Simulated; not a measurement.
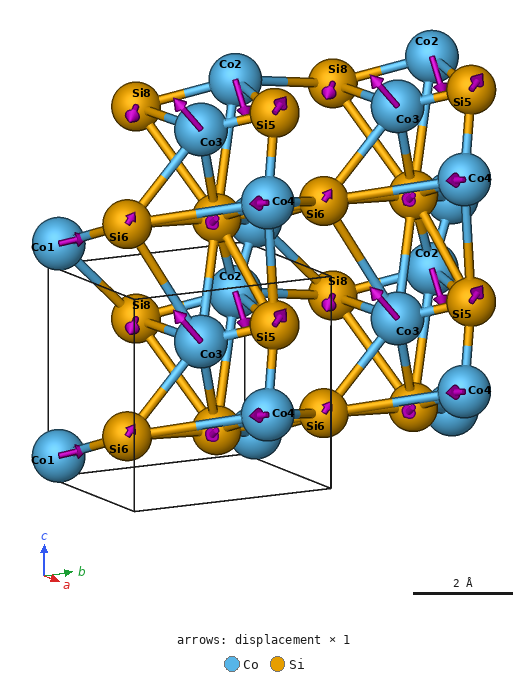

This is a relaxation of crystalline CoSi (set up in P1). The starting structure is drawn; purple arrows show the displacements (the part carried along by the change of the cell is left out), at their true length.

Style: ball-and-stick. Shown: the cell of the calculation, repeated 1 × 2 × 2 with one cell outlined, slightly off an axis.

Case: all atoms moved at random, sigma 0.4 Å for each component, cell strained at random, sigma 0.01; relaxed back.

Theory: DFT PBEsol, scalar-relativistic, plane waves, PAW. Settings: plane-wave cutoff 420 eV; k-point mesh 8 × 8 × 8; occupations gaussian; smearing width 0.15 eV; no spin polarisation; cell and atoms relaxed; force threshold 0.01 eV/Å; at most 80 steps.

Question: Which element moves most?

Answer: Cobalt: up to 0.93 Å, against 0.63 Å for silicon.

Question: Describe the change and its energy.

Answer: After 10 accepted moves (12 points after the start) the energy has fallen by 4019 meV per atom. Largest force component: 29 eV/Å at the start, 0.00055 eV/Å at the end. The pressure goes from 156.12 to 0.00 GPa. At 2 points the geometry stayed and the basis and grid were re-selected for the new cell (energy shift of 0.2 meV per atom at most each time). The atom that moves furthest relative to the cell is a Co atom (0.93 Å along [0 −1 1]). Largest moves by element: Co 0.93 Å, Si 0.63 Å. The drawn cell changes as follows: a 4.340 → 4.386 Å (+1.1 %), b 4.378 → 4.386 Å (+0.2 %), c 4.370 → 4.386 Å (+0.4 %), α 88.0° → 90.0°, γ 90.5° → 90.0°; the volume changes by +1.7 %. Some distances before and after: Co–Si 2.359 → 3.589 Å, Co–Co 1.617 → 2.698 Å, Si–Si 1.644 → 2.714 Å, Co–Si 3.405 → 2.404 Å. New near contacts form: Co–Si (3.11 → 2.30 Å). Near contacts open: Co–Co (1.62 → 2.70 Å), Co–Co (1.84 → 2.70 Å), Co–Si (2.36 → 3.59 Å). Among the angles between lasting bonds that change: Si–Co–Si 113.8° → 68.7°, Si–Co–Si 67.7° → 111.0°, Si–Co–Si 111.1° → 139.3°. The space group (tolerance 0.01 Å) goes from P1 (No. 1) to P2_13 (No. 198).

Timing: the PBEsol cell relaxation behind this (8 atoms in its input) took 9.7 min on 2 threads of Intel Xeon Platinum 8488C (Sapphire Rapids), with a peak memory of 1.1 GiB. Launch command: `dft run input.yaml --threads 2 --pin off --max-ram 5120MiB --backend cpu --events-out ev --progress --plain --runs-dir out`. The host was shared with other jobs. The program was a development build.
